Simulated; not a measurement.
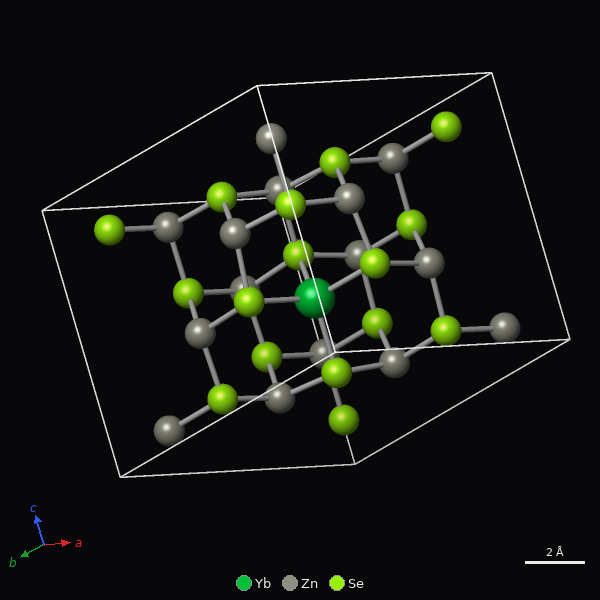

The crystal in a ball-and-stick representation, seen from a general direction. The supercell is drawn as a box. The host is ZnSe, in a cell of 32 sites, and the cell carries a charge of +1.

Question: How does this supercell depart from the perfect host?

Answer: Ytterbium on a zinc site (a substitutional impurity). It is bonded to four Se in a tetrahedral arrangement at about 2.8 Å.

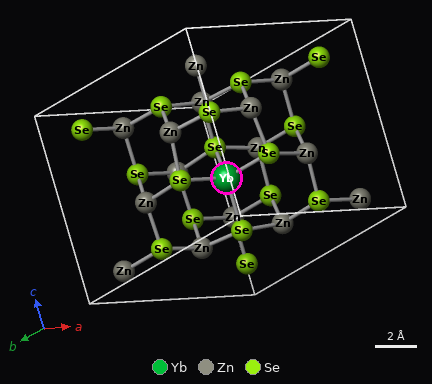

The same cell with a ring at the defect's site.

The atoms were relaxed in the host's cell with DFT PBE+U, scalar-relativistic, plane waves, PAW.

Run time: the PBE+U relaxation behind this (32 atoms in its input) took 2.1 min (wall time) on 8 threads of Arm Neoverse V2, with a peak memory of 4.2 GiB. The machine was shared, and the program was a development build.
